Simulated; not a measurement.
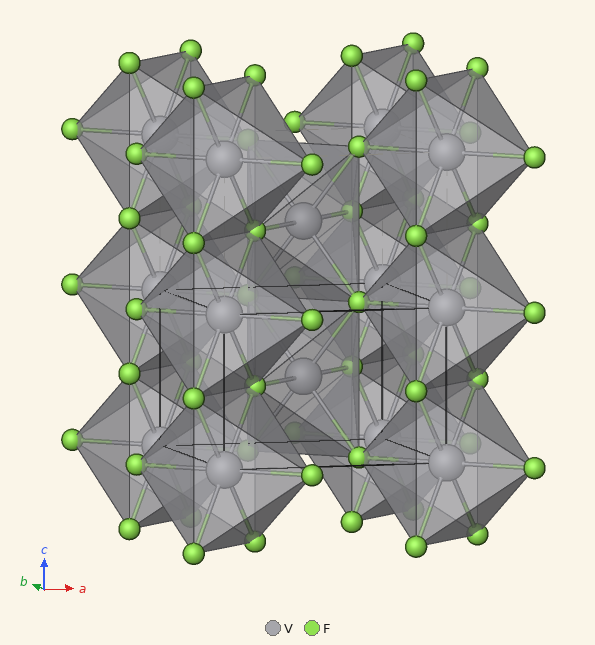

View slightly off an axis, drawn as a polyhedral model. The solid frame is a single conventional unit cell within a 1×1×2 block. A few atoms beyond the faces are included.

The lattice constants are a = 4.90 Å, b = 4.90 Å, c = 3.31 Å, α = 90.00°, β = 90.00°, γ = 90.00°.

The composition is VF2.

Name the space group.

Answer. P4_2/mnm (No. 136), with V on 2a and F on 4g.

Give the prototype.

Answer. Rutile.

What are the neighbours of V?

Answer. Six F in a distorted octahedral arrangement at about 2.1 Å. Some metal-metal contacts may not be counted.

To which atoms is each F bonded?

Answer. Each F has three V at about 2.1 Å.

The structure comes from a structure listed in the Materials Project, with elements exchanged, so it need not be a known form of the compound. Earlier steps of the study may have refined or changed the cell and positions. A calculation with the program used it as input.

The run behind this (6 atoms in its input, 2 SCF iterations) took 35 s of wall time on one thread of Arm Neoverse V2, with a peak memory of 0.69 GiB. The host was shared, so the time is rough. The program was a development build.
